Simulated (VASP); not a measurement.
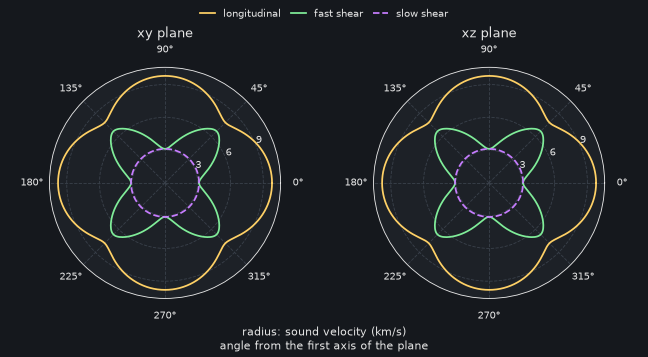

The picture above shows the sound velocities against the direction of travel in the xy and xz planes, from the elastic constants and the density for WO₃, space group Pm-3m (No. 221).

Structure:
```
CELL_PARAMETERS angstrom
3.78821 0.00000 0.00000
0.00000 3.78821 0.00000
0.00000 0.00000 3.78821
ATOMIC_POSITIONS crystal
W 0.00000 0.00000 0.00000
O 0.50000 0.00000 0.00000
O 0.00000 0.50000 0.00000
O 0.00000 0.00000 0.50000
```

Calculation (VASP 6.6.1): plane-wave DFT, no spin polarisation; elastic constants in Voigt order on the axes of the given cell. Level: LDA.

- k mesh: 5×5×5
- occupations: Gaussian
- smearing width: 0.02 eV
- potentials: VASP PAW LDA potentials, recommended
- wave cutoff: 600 eV
- read at: relaxed cell

The cell shown is the relaxed one, at which the result was read.

> How fast does sound travel along the Cartesian axes?

Along x the longitudinal wave runs at 9.79 km/s and the transverse ones at 3.11 and 3.11 km/s, the same along y and z; along x + y they run at 7.81, 6.68 and 3.11 km/s (density 7.08 g/cm³).

Limits of the calculation: imaginary modes.

Cost: the LDA elastic-constant run behind this (4 atoms in its input) took 7.2 min of wall time on one MPI rank of Intel Xeon Platinum 8375C (Ice Lake). Command: `mpirun -np 1 vasp_std > vasp.out`. The host was shared with other jobs.
